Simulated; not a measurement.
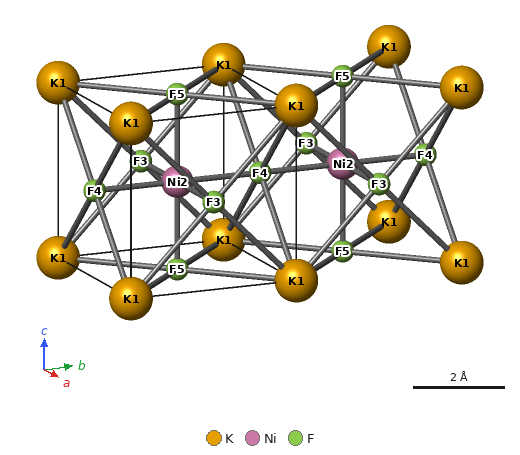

*The input geometry (ball-and-stick view of the cell of the calculation, repeated 1 × 2 × 1, seen slightly off an axis; atoms are numbered from 1 in the order of the input).*

# KNiF₃: geometry relaxation (part 1 of 2)

The run: geometry relaxation of KNiF₃ (Pm-3m, 5 atoms in the cell). Method and program: DFT PBE, scalar-relativistic, plane waves, PAW, spin-polarised.

The structure derives from a Materials Project entry. Figures and captions count atoms from 1; the log counts them from 0 in places.

### What the program printed
```
Engine: dft, x86_64-unknown-linux-gnu
Pseudopotentials: kind: paw
Pseudopotential: K, paw, valence charge 9, recommended cutoff 420 eV (normal), K.paw
Pseudopotential: Ni, paw, valence charge 18, recommended cutoff 420 eV (normal), Ni.paw
Pseudopotential: F, paw, valence charge 7, recommended cutoff 420 eV (normal), F.paw
Functional definition: PBE
  parameter kappa = 0.804
  parameter beta = 0.06672455060314922
  exchange = pbe_x(kappa = kappa, mu = beta*pi^2/3)
  correlation = pbe_c(beta = beta)
Crystal: 5 atoms, lattice volume = 64.388 Å³
Basis set: ecut = 420 eV, 1237 PW (Γ), exchange–correlation on 54×54×54 points (8 copies of the dense FFT grid, shifted against one another)
Bands: 30, of which v1, the nominal top of the filled ones, is band 24 counted from 1 (23 counted from 0)
Symmetry: 48 space group operations
Space group: Pm-3m (ITA 221), of the structure as read, at distance tolerance 4.0e-5 Å
Magnetic group: BNS 221.92 (UNI 1594), of the structure as read, at distance tolerance 4.0e-5 Å
k-points: 35 of 512
Non-local potential: K, projectors of the file, l = 0: 3, l = 1: 2, l = 2: 2
Non-local potential: Ni, projectors of the file, l = 0: 3, l = 1: 2, l = 2: 3, l = 3: 1
Non-local potential: F, projectors of the file, l = 0: 2, l = 1: 2, l = 2: 1
PAW form: soft (Blöchl's): semilocal exchange-correlation on the pseudo side does not see the compensation charge
PAW one-centre angular grid: K, 110 points (default); XC on 64 Gauss nodes
PAW one-centre angular grid: Ni, 590 points (default); XC on 64 Gauss nodes
PAW one-centre angular grid: F, 110 points (default); XC on 64 Gauss nodes
Initial density: superposition of atomic densities (chi_scale 0.1, normalization cell, long waves kept (reshape's long-wave potential 0.00 eV rms))
Starting moments: Σ|m| = 1.85 μB on 1 of 5 sites
Initial wavefunctions: pseudopotential atomic-orbital guess
Functional: x = pbe(κ = 0.804, μ = 0.2195149727645171), c = pbe(β = 0.06672455060314922)
SCF iter   1: F=—  HF=-9811.476672 eV  |F-HF|=—  |Δ(HF+E_count)|=         —  Δρ=2.53e-1 (↑1.30e-1 ↓2.53e-1)  dr2=6.65e1  dr2_m=3.40e0  M=0.611 μB ∫|m|=0.612 μB  β_m=0.30  ethr=3.10e-3  ⟨swp⟩=6.8  Hψ=9278  notcnv=0
Mixer restart at iter 1: flushing history
preconditioner: auto → Kerker (q_TF=auto, 2.598 Å⁻¹)  [metal: Δε(μ)=0.008 eV  Ē_g=13.678 eV  σ=0.020 eV  W_gap=0.22  n_scr=18 (ndim 8)  ℏωp=28.5 eV  f_vac=0.013  D(μ)=5.75/eV (n_scr^D=80)]
spin=Collinear: Kerker preconditioning applied to the charge; magnetization (m = ρ↑ − ρ↓) channel mixes plain (no charge-response kernel on spin).
SCF iter   2: F=—  HF=-9806.098851 eV  |F-HF|=—  |Δ(HF+E_count)|=    5.38e0  Δρ=5.77e-2 (↑2.93e-2 ↓5.77e-2)  dr2=4.25e0  dr2_m=2.38e-1  M=1.309 μB ∫|m|=1.317 μB  β_m=0.33  ethr=3.10e-3  ⟨swp⟩=3.8  Hψ=5595  notcnv=0  defer=104
SCF iter   3: F=—  HF=-9805.380919 eV  |F-HF|=—  |Δ(HF+E_count)|=   7.18e-1  Δρ=3.41e-2 (↑2.24e-2 ↓3.41e-2)  dr2=1.71e0  dr2_m=9.98e-2  M=1.487 μB ∫|m|=1.498 μB  β_m=0.54  ethr=3.10e-3  ⟨swp⟩=2.2  Hψ=3258  notcnv=0  defer=101
SCF iter   4: F=—  HF=-9804.916032 eV  |F-HF|=—  |Δ(HF+E_count)|=   4.65e-1  Δρ=3.36e-2 (↑1.53e-2 ↓3.36e-2)  dr2=3.00e-1  dr2_m=2.79e-1  M=1.895 μB ∫|m|=1.916 μB  β_m=0.77  ethr=3.10e-3  ⟨swp⟩=3.2  Hψ=4261  notcnv=0  defer=100
SCF iter   5: F=—  HF=-9805.100617 eV  |F-HF|=—  |Δ(HF+E_count)|=   1.85e-1  Δρ=1.64e-2 (↑1.09e-2 ↓1.64e-2)  dr2=2.49e-1  dr2_m=2.85e-2  M=2.000 μB ∫|m|=2.031 μB  β_m=0.77  ethr=6.25e-4  ⟨swp⟩=2.7  Hψ=3829  notcnv=0  defer=106
SCF iter   6: F=—  HF=-9805.074142 eV  |F-HF|=—  |Δ(HF+E_count)|=         —  Δρ=3.66e-3 (↑3.66e-3 ↓1.79e-3)  dr2=2.20e-2  dr2_m=1.67e-3  M=2.000 μB ∫|m|=2.033 μB  β_m=0.77  ethr=5.19e-4  ⟨swp⟩=2.1  Hψ=3320  notcnv=0  defer=106
Mixer restart at iter 6: flushing history
SCF iter   7: F=—  HF=-9805.072117 eV  |F-HF|=—  |Δ(HF+E_count)|=   2.02e-3  Δρ=3.13e-3 (↑2.04e-3 ↓3.13e-3)  dr2=9.79e-3  dr2_m=4.35e-4  M=2.000 μB ∫|m|=2.032 μB  β_m=0.76  ethr=4.58e-5  ⟨swp⟩=3.5  Hψ=4650  notcnv=0  defer=101
SCF iter   8: F=—  HF=-9805.069970 eV  |F-HF|=—  |Δ(HF+E_count)|=   2.15e-3  Δρ=1.27e-3 (↑1.27e-3 ↓1.08e-3)  dr2=5.33e-3  dr2_m=1.16e-5  M=2.000 μB ∫|m|=2.032 μB  β_m=0.72  ethr=2.04e-5  ⟨swp⟩=2.5  Hψ=4165  notcnv=0  defer=101
SCF iter   9: F=—  HF=-9805.068058 eV  |F-HF|=—  |Δ(HF+E_count)|=   1.91e-3  Δρ=4.99e-4 (↑4.99e-4 ↓4.52e-4)  dr2=7.62e-4  dr2_m=5.84e-6  M=2.000 μB ∫|m|=2.032 μB  β_m=0.86  ethr=1.11e-5  ⟨swp⟩=2.8  Hψ=3527  notcnv=0  defer=101
SCF iter  10: F=—  HF=-9805.067851 eV  |F-HF|=—  |Δ(HF+E_count)|=   2.07e-4  Δρ=2.80e-4 (↑2.72e-4 ↓2.80e-4)  dr2=1.65e-4  dr2_m=2.51e-7  M=2.000 μB ∫|m|=2.032 μB  β_m=0.80  ethr=1.59e-6  ⟨swp⟩=2.4  Hψ=4002  notcnv=0  defer=99
SCF iter  11: F=—  HF=-9805.067793 eV  |F-HF|=—  |Δ(HF+E_count)|=   5.79e-5  Δρ=1.28e-4 (↑8.89e-5 ↓1.28e-4)  dr2=1.86e-5  dr2_m=4.80e-7  M=2.000 μB ∫|m|=2.032 μB  β_m=0.90  ethr=3.43e-7  ⟨swp⟩=2.0  Hψ=3062  notcnv=0  defer=99
SCF iter  12: F=—  HF=-9805.066375 eV  |F-HF|=—  |Δ(HF+E_count)|=   1.42e-3  Δρ=4.96e-5 (↑4.96e-5 ↓3.39e-5)  dr2=2.95e-6  dr2_m=8.30e-8  M=2.000 μB ∫|m|=2.032 μB  β_m=0.92  ethr=3.88e-8  ⟨swp⟩=2.0  Hψ=3792  notcnv=0  defer=99
SCF iter  13: F=—  HF=-9805.066376 eV  |F-HF|=—  |Δ(HF+E_count)|=   1.26e-6  Δρ=2.51e-5 (↑8.64e-6 ↓2.51e-5)  dr2=4.32e-7  dr2_m=4.85e-8  M=2.000 μB ∫|m|=2.032 μB  β_m=0.96  ethr=6.15e-9  ⟨swp⟩=2.1  Hψ=3214  notcnv=0  defer=99
SCF iter  14: F=—  HF=-9805.066376 eV  |F-HF|=—  |Δ(HF+E_count)|=   1.37e-7  Δρ=6.27e-6 (↑5.26e-6 ↓6.27e-6)  dr2=5.83e-8  dr2_m=2.81e-9  M=2.000 μB ∫|m|=2.032 μB  β_m=0.98  ethr=8.99e-10  ⟨swp⟩=2.0  Hψ=2524  notcnv=0  defer=99
iter 15 did not close the SCF: its close was put off until two iterations running show no level that it waits for move by more than its bar (scf_convergence_deferred on its scf_iter line)
SCF iter  15: F=-9805.066376 eV  HF=-9805.066376 eV  |F-HF|=8.53e-10  |Δ(HF+E_count)|=   1.01e-7  Δρ=4.59e-7 (↑4.59e-7 ↓4.35e-7)  dr2=4.24e-10  dr2_m=9.67e-12  M=2.000 μB ∫|m|=2.032 μB  β_m=0.99  ethr=1.21e-10  ⟨swp⟩=11.4  Hψ=14477  notcnv=0
iter 16 did not close the SCF: its close was put off until two iterations running show no level that it waits for move by more than its bar (scf_convergence_deferred on its scf_iter line)
SCF iter  16: F=-9805.066376 eV  HF=-9805.066376 eV  |F-HF|=9.28e-11  |Δ(HF+E_count)|=  9.19e-10  Δρ=1.95e-7 (↑1.95e-7 ↓1.68e-7)  dr2=8.78e-11  dr2_m=9.52e-13  M=2.000 μB ∫|m|=2.032 μB  β_m=0.99  ethr=1.00e-12  ⟨swp⟩=4.0  Hψ=9832  notcnv=0
SCF iter  17: F=-9805.066376 eV  HF=-9805.066376 eV  |F-HF|=7.28e-12  |Δ(HF+E_count)|=  1.47e-10  Δρ=9.63e-8 (↑8.91e-8 ↓9.63e-8)  dr2=1.11e-11  dr2_m=1.24e-13  M=2.000 μB ∫|m|=2.032 μB  ethr=1.00e-12  ⟨swp⟩=3.9  Hψ=9415  notcnv=0
SCF 1 converged in 17 iterations: F = -9805.066376 eV  dr2 = 1.11e-11
  greatest PAW one-centre occupation: 1.002 electrons in one spin orbital (limit 2), on the Ni atom at site 1 (counted from 0), in its partial waves of l = 1
relax step   1: F+E_penalty+E_count = -9805.06637616 eV  Δ(F+E_penalty+E_count) = +0.000e0 eV  max|allowed force component| = 3.233e-28 eV/Å  Δτ_max = 0.0000 Å  P = +4.483 GPa  Ω = 64.388 Å³  (17 SCF iters, accepted)
Crystal: 5 atoms, lattice volume = 66.210 Å³
Basis set: ecut = 420 eV, 1309 PW (Γ), exchange–correlation on 54×54×54 points (8 copies of the dense FFT grid, shifted against one another)
Initial density: handed on by an earlier stage of this run
Starting moments: Σ|m| = 1.85 μB on 1 of 5 sites; this step starts from the density that it was given
Initial wavefunctions: those handed on with the density
iter 1 solved again at ethr=1.83e-5 eV; its pass at ethr=3.10e-3 eV (dr2=8.79e-3 eV) is discarded
SCF iter   1: F=—  HF=-9805.091476 eV  |F-HF|=—  |Δ(HF+E_count)|=         —  Δρ=2.21e-3 (↑2.21e-3 ↓1.74e-3)  dr2=8.65e-3  dr2_m=4.09e-4  M=2.000 μB ∫|m|=2.035 μB  β_m=0.65  ethr=1.83e-5  ⟨swp⟩=1.7  Hψ=10245  notcnv=0
preconditioner: auto → Resta (q_TF=auto, 2.586 Å⁻¹)  ε∞=4.2  [insulator: Δε(μ)=0.740 eV  Ē_g=16.160 eV  σ=0.020 eV  W_gap=1.00  n_scr=18 (ndim 8)  ℏωp=28.9 eV  f_vac=0.073  D(μ)=0.00/eV (n_scr^D=0)  ε∞_Penn≈4.2]
spin=Collinear: Resta preconditioning applied to the charge; magnetization (m = ρ↑ − ρ↓) channel mixes plain (no charge-response kernel on spin).
SCF iter   2: F=—  HF=-9805.095688 eV  |F-HF|=—  |Δ(HF+E_count)|=   4.21e-3  Δρ=1.46e-3 (↑1.28e-3 ↓1.46e-3)  dr2=1.55e-3  dr2_m=5.06e-5  M=2.000 μB ∫|m|=2.034 μB  β_m=0.41  ethr=1.80e-5  ⟨swp⟩=2.6  Hψ=4287  notcnv=0
SCF iter   3: F=—  HF=-9805.094605 eV  |F-HF|=—  |Δ(HF+E_count)|=   1.08e-3  Δρ=5.83e-4 (↑4.78e-4 ↓5.83e-4)  dr2=7.39e-4  dr2_m=2.71e-5  M=2.000 μB ∫|m|=2.034 μB  β_m=0.56  ethr=3.22e-6  ⟨swp⟩=2.0  Hψ=4377  notcnv=0  defer=13
SCF iter   4: F=—  HF=-9805.095257 eV  |F-HF|=—  |Δ(HF+E_count)|=   6.52e-4  Δρ=2.02e-4 (↑1.92e-4 ↓2.02e-4)  dr2=8.64e-5  dr2_m=6.96e-6  M=2.000 μB ∫|m|=2.034 μB  β_m=0.78  ethr=1.54e-6  ⟨swp⟩=2.0  Hψ=3075  notcnv=0  defer=5
SCF iter   5: F=—  HF=-9805.095307 eV  |F-HF|=—  |Δ(HF+E_count)|=   5.06e-5  Δρ=5.53e-5 (↑5.53e-5 ↓3.69e-5)  dr2=4.54e-6  dr2_m=1.37e-7  M=2.000 μB ∫|m|=2.034 μB  β_m=0.76  ethr=1.80e-7  ⟨swp⟩=2.0  Hψ=3017  notcnv=0  defer=15
SCF iter   6: F=—  HF=-9805.095307 eV  |F-HF|=—  |Δ(HF+E_count)|=   3.81e-7  Δρ=3.90e-5 (↑1.48e-5 ↓3.90e-5)  dr2=9.83e-7  dr2_m=1.46e-7  M=2.000 μB ∫|m|=2.034 μB  β_m=0.83  ethr=9.45e-9  ⟨swp⟩=2.0  Hψ=3425  notcnv=0  defer=24
SCF iter   7: F=-9805.095307 eV  HF=-9805.095307 eV  |F-HF|=3.88e-8  |Δ(HF+E_count)|=   1.82e-8  Δρ=1.37e-5 (↑3.14e-6 ↓1.37e-5)  dr2=1.18e-7  dr2_m=2.58e-8  M=2.000 μB ∫|m|=2.034 μB  ethr=1.04e-9  ⟨swp⟩=10.5  Hψ=14721  notcnv=0
SCF 2 converged in 7 iterations: F = -9805.095307 eV  dr2 = 1.18e-7
[... from here on the iterations of each SCF are left out, up to the last one ...]
relax step   2: F+E_penalty+E_count = -9805.09530688 eV  Δ(F+E_penalty+E_count) = -2.893e-2 eV  max|allowed force component| = 2.121e-29 eV/Å  Δτ_max = 0.0000 Å  P = +1.786 GPa  Ω = 66.210 Å³  energy of the carried Pulay correction = -6.398e-3 eV  (7 SCF iters, dr2 threshold 5.00e-7 eV, accepted)
Crystal: 5 atoms, lattice volume = 67.475 Å³
Basis set: ecut = 420 eV, 1357 PW (Γ), exchange–correlation on 54×54×54 points (8 copies of the dense FFT grid, shifted against one another)
preconditioner: auto → Resta (q_TF=auto, 2.578 Å⁻¹)  ε∞=4.2  [insulator: Δε(μ)=0.788 eV  Ē_g=16.048 eV  σ=0.020 eV  W_gap=1.00  n_scr=18 (ndim 8)  ℏωp=28.6 eV  f_vac=0.083  D(μ)=0.00/eV (n_scr^D=0)  ε∞_Penn≈4.2]
spin=Collinear: Resta preconditioning applied to the charge; magnetization (m = ρ↑ − ρ↓) channel mixes plain (no charge-response kernel on spin).
SCF 3 converged in 6 iterations: F = -9805.098301 eV  dr2 = 3.82e-7
relax step   3: F+E_penalty+E_count = -9805.09830098 eV  Δ(F+E_penalty+E_count) = -2.994e-3 eV  max|allowed force component| = 1.471e-28 eV/Å  Δτ_max = 0.0000 Å  P = +0.096 GPa  Ω = 67.475 Å³  energy of the carried Pulay correction = -1.073e-2 eV  (6 SCF iters, dr2 threshold 5.00e-7 eV, accepted)
Crystal: 5 atoms, lattice volume = 67.548 Å³
preconditioner: auto → Resta (q_TF=auto, 2.577 Å⁻¹)  ε∞=4.2  [insulator: Δε(μ)=0.802 eV  Ē_g=16.023 eV  σ=0.020 eV  W_gap=1.00  n_scr=18 (ndim 8)  ℏωp=28.6 eV  f_vac=0.080  D(μ)=0.00/eV (n_scr^D=0)  ε∞_Penn≈4.2]
spin=Collinear: Resta preconditioning applied to the charge; magnetization (m = ρ↑ − ρ↓) channel mixes plain (no charge-response kernel on spin).
SCF 4 converged in 6 iterations: F = -9805.098075 eV  dr2 = 3.71e-9
relax step   4: F+E_penalty+E_count = -9805.09807526 eV  Δ(F+E_penalty+E_count) = +2.257e-4 eV  max|allowed force component| = 1.349e-29 eV/Å  Δτ_max = 0.0000 Å  P = +0.001 GPa  Ω = 67.548 Å³  energy of the carried Pulay correction = -1.098e-2 eV  (6 SCF iters, dr2 threshold 2.29e-8 eV, accepted)
Basis set: ecut = 420 eV, 1357 PW (Γ), exchange–correlation on 60×60×60 points (8 copies of the dense FFT grid, shifted against one another)
Initial wavefunctions: pseudopotential atomic-orbital guess (no wavefunctions were taken with the density)
preconditioner: auto → Resta (q_TF=auto, 2.577 Å⁻¹)  ε∞=4.2  [insulator: Δε(μ)=0.798 eV  Ē_g=16.024 eV  σ=0.020 eV  W_gap=1.00  n_scr=18 (ndim 8)  ℏωp=28.6 eV  f_vac=0.079  D(μ)=0.00/eV (n_scr^D=0)  ε∞_Penn≈4.2]
spin=Collinear: Resta preconditioning applied to the charge; magnetization (m = ρ↑ − ρ↓) channel mixes plain (no charge-response kernel on spin).
SCF 5 converged in 11 iterations: F = -9805.112830 eV  dr2 = 9.71e-12
relax step   5: F+E_penalty+E_count = -9805.11282978 eV  Δ(F+E_penalty+E_count) = -1.475e-2 eV  max|allowed force component| = 7.994e-30 eV/Å  Δτ_max = 0.0000 Å  P = +0.414 GPa  Ω = 67.548 Å³  stress off target by 4.14e-1 GPa  SCF on the basis re-selected at this cell (its energy is not comparable with the rows above)  (11 SCF iters)
basis re-selected at this cell: Δ(F+E_penalty+E_count) = -1.475e-2 eV, ΔP = +0.413 GPa vs the last step (what re-selecting the basis moved, of the pressure what is left beyond the Pulay correction that the steps carried, after the strain that the cell walked since its last selection, with what the two solves' SCF thresholds leave and, on support functions, any second-order correction that the steps lacked; it is no measure of the basis error at this ecutwfc). The dense FFT grid was sized anew with the basis: this SCF ran on 30×30×30 points, the steps before it on 27×27×27, so part of this shift can come from that change (see relax.cell in the input reference). This SCF's stress stands 4.14e-1 GPa from its target on what of the cell is left free (relax.cell.stress_tol is 5.00e-2 GPa) and its largest allowed force component is 7.99e-30 eV/Å (relax.f_tol is 5.00e-3 eV/Å): not within both, so this SCF does not close the relaxation
Crystal: 5 atoms, lattice volume = 67.869 Å³
preconditioner: auto → Resta (q_TF=auto, 2.575 Å⁻¹)  ε∞=4.2  [insulator: Δε(μ)=0.808 eV  Ē_g=16.001 eV  σ=0.020 eV  W_gap=1.00  n_scr=18 (ndim 8)  ℏωp=28.5 eV  f_vac=0.081  D(μ)=0.00/eV (n_scr^D=0)  ε∞_Penn≈4.2]
spin=Collinear: Resta preconditioning applied to the charge; magnetization (m = ρ↑ − ρ↓) channel mixes plain (no charge-response kernel on spin).
SCF 6 converged in 6 iterations: F = -9805.112182 eV  dr2 = 2.81e-8
relax step   6: F+E_penalty+E_count = -9805.11218227 eV  Δ(F+E_penalty+E_count) = +6.475e-4 eV  max|allowed force component| = 2.534e-29 eV/Å  Δτ_max = 0.0000 Å  P = +0.045 GPa  Ω = 67.869 Å³  energy of the carried Pulay correction = -1.106e-3 eV  (6 SCF iters, dr2 threshold 4.29e-7 eV, accepted)
preconditioner: auto → Resta (q_TF=auto, 2.575 Å⁻¹)  ε∞=4.2  [insulator: Δε(μ)=0.810 eV  Ē_g=15.996 eV  σ=0.020 eV  W_gap=1.00  n_scr=18 (ndim 8)  ℏωp=28.5 eV  f_vac=0.080  D(μ)=0.00/eV (n_scr^D=0)  ε∞_Penn≈4.2]
spin=Collinear: Resta preconditioning applied to the charge; magnetization (m = ρ↑ − ρ↓) channel mixes plain (no charge-response kernel on spin).
SCF 7 converged in 8 iterations: F = -9805.113231 eV  dr2 = 2.41e-12
relax step   7: F+E_penalty+E_count = -9805.11323126 eV  Δ(F+E_penalty+E_count) = -1.049e-3 eV  max|allowed force component| = 1.546e-29 eV/Å  Δτ_max = 0.0000 Å  P = +0.058 GPa  Ω = 67.869 Å³  stress off target by 5.77e-2 GPa  SCF on the basis re-selected at this cell (its energy is not comparable with the rows above)  (8 SCF iters)
basis re-selected at this cell: Δ(F+E_penalty+E_count) = -1.049e-3 eV, ΔP = +0.013 GPa vs the last step (what re-selecting the basis moved, of the pressure what is left beyond the Pulay correction that the steps carried, after the strain that the cell walked since its last selection, with what the two solves' SCF thresholds leave and, on support functions, any second-order correction that the steps lacked; it is no measure of the basis error at this ecutwfc). This SCF's stress stands 5.77e-2 GPa from its target on what of the cell is left free (relax.cell.stress_tol is 5.00e-2 GPa) and its largest allowed force component is 1.55e-29 eV/Å (relax.f_tol is 5.00e-3 eV/Å): not within both, so this SCF does not close the relaxation
Crystal: 5 atoms, lattice volume = 67.918 Å³
preconditioner: auto → Resta (q_TF=auto, 2.575 Å⁻¹)  ε∞=4.2  [insulator: Δε(μ)=0.812 eV  Ē_g=15.993 eV  σ=0.020 eV  W_gap=1.00  n_scr=18 (ndim 8)  ℏωp=28.5 eV  f_vac=0.081  D(μ)=0.00/eV (n_scr^D=0)  ε∞_Penn≈4.2]
spin=Collinear: Resta preconditioning applied to the charge; magnetization (m = ρ↑ − ρ↓) channel mixes plain (no charge-response kernel on spin).
SCF 8 converged in 6 iterations: F = -9805.113076 eV  dr2 = 6.25e-10
relax step   8: F+E_penalty+E_count = -9805.11307582 eV  Δ(F+E_penalty+E_count) = +1.554e-4 eV  max|allowed force component| = 2.945e-29 eV/Å  Δτ_max = 0.0000 Å  P = +0.004 GPa  Ω = 67.918 Å³  energy of the carried Pulay correction = -1.647e-4 eV  (6 SCF iters, dr2 threshold 8.32e-9 eV, accepted)
iter 1 solved again at ethr=2.42e-7 eV; its pass at ethr=3.10e-3 eV (dr2=1.16e-4 eV) is discarded
SCF iter   1: F=—  HF=-9805.113266 eV  |F-HF|=—  |Δ(HF+E_count)|=         —  Δρ=4.27e-6 (↑4.27e-6 ↓4.19e-6)  dr2=7.25e-9  dr2_m=2.37e-10  M=2.000 μB ∫|m|=2.030 μB  β_m=0.65  ethr=2.42e-7  ⟨swp⟩=3.0  Hψ=14221  notcnv=0
eigensolver tolerance schedule: the retry pair's looser diagonalisation over-reported the residual by 16048.39 of it (diagonalisation noise at an unbounded share of the residual, at the tolerance the schedule requests for it); recorded, not acted on — ethr = c·dr2/N_el stays at c = 1.0e-1
preconditioner: auto → Resta (q_TF=auto, 2.575 Å⁻¹)  ε∞=4.2  [insulator: Δε(μ)=0.812 eV  Ē_g=15.992 eV  σ=0.020 eV  W_gap=1.00  n_scr=18 (ndim 8)  ℏωp=28.5 eV  f_vac=0.081  D(μ)=0.00/eV (n_scr^D=0)  ε∞_Penn≈4.2]
spin=Collinear: Resta preconditioning applied to the charge; magnetization (m = ρ↑ − ρ↓) channel mixes plain (no charge-response kernel on spin).
SCF iter   2: F=—  HF=-9805.113265 eV  |F-HF|=—  |Δ(HF+E_count)|=   7.01e-7  Δρ=1.58e-6 (↑1.46e-6 ↓1.58e-6)  dr2=2.50e-9  dr2_m=1.14e-11  M=2.000 μB ∫|m|=2.030 μB  β_m=0.56  ethr=1.51e-11  ⟨swp⟩=3.1  Hψ=4424  notcnv=0
SCF iter   3: F=—  HF=-9805.113265 eV  |F-HF|=—  |Δ(HF+E_count)|=  4.18e-10  Δρ=6.93e-7 (↑6.46e-7 ↓6.93e-7)  dr2=2.28e-10  dr2_m=3.74e-12  M=2.000 μB ∫|m|=2.030 μB  β_m=0.58  ethr=5.20e-12  ⟨swp⟩=2.0  Hψ=2982  notcnv=0
SCF iter   4: F=—  HF=-9805.113265 eV  |F-HF|=—  |Δ(HF+E_count)|=  1.98e-10  Δρ=1.73e-7 (↑1.73e-7 ↓1.44e-7)  dr2=3.40e-11  dr2_m=4.14e-12  M=2.000 μB ∫|m|=2.030 μB  β_m=0.61  ethr=1.00e-12  ⟨swp⟩=2.0  Hψ=3710  notcnv=0
SCF iter   5: F=—  HF=-9805.113265 eV  |F-HF|=—  |Δ(HF+E_count)|=  6.37e-11  Δρ=2.69e-7 (↑5.85e-8 ↓2.69e-7)  dr2=5.48e-11  dr2_m=1.00e-11  M=2.000 μB ∫|m|=2.030 μB  β_m=0.81  ethr=1.00e-12  ⟨swp⟩=1.0  Hψ=2100  notcnv=0
SCF iter   6: F=-9805.113265 eV  HF=-9805.113265 eV  |F-HF|=3.64e-12  |Δ(HF+E_count)|=  9.09e-12  Δρ=7.68e-8 (↑3.77e-8 ↓7.68e-8)  dr2=5.34e-12  dr2_m=1.01e-12  M=2.000 μB ∫|m|=2.030 μB  ethr=1.00e-12  ⟨swp⟩=3.8  Hψ=8121  notcnv=0
SCF 9 converged in 6 iterations: F = -9805.113265 eV  dr2 = 5.34e-12
relax step   9: F+E_penalty+E_count = -9805.11326482 eV  Δ(F+E_penalty+E_count) = -1.890e-4 eV  max|allowed force component| = 5.385e-29 eV/Å  Δτ_max = 0.0000 Å  P = +0.005 GPa  Ω = 67.918 Å³  stress off target by 4.67e-3 GPa  SCF on the basis re-selected at this cell (its energy is not comparable with the rows above)  (6 SCF iters)
```

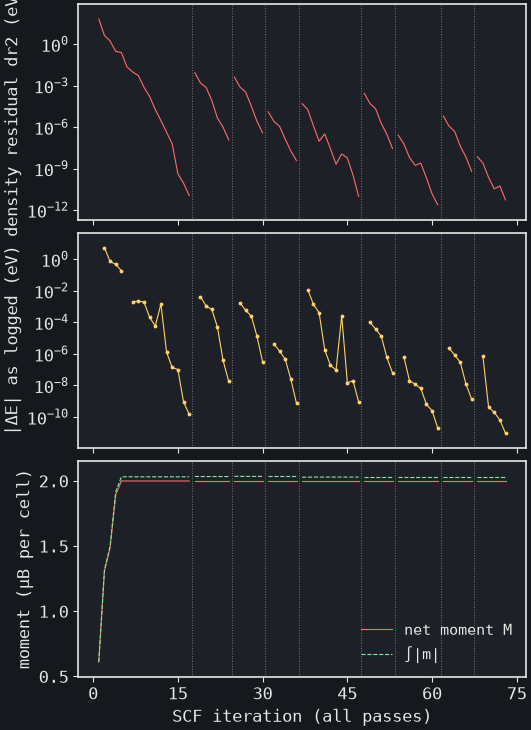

*Convergence of the self-consistent field: density residual dr2, size of the energy change and magnetic moment against the SCF iteration. The dotted lines part the SCF passes of the relaxation: geometry steps, rejected trials and re-solves on a re-selected basis.*

The 9 passes take 6 to 17 iterations each, 73 in all. The net moment goes from 0.6 to 2.0 μB per cell.

Cost: the PBE cell relaxation behind this (5 atoms in its input) needed 57 s on one thread of Intel Xeon 6975P-C (Granite Rapids), with a peak memory of 0.48 GiB. The command was `dft run input.yaml --threads 1 --pin off --max-ram 2560MiB --backend cpu --events-out ev --progress --plain --runs-dir out`. The host was shared, and the program was a development build.
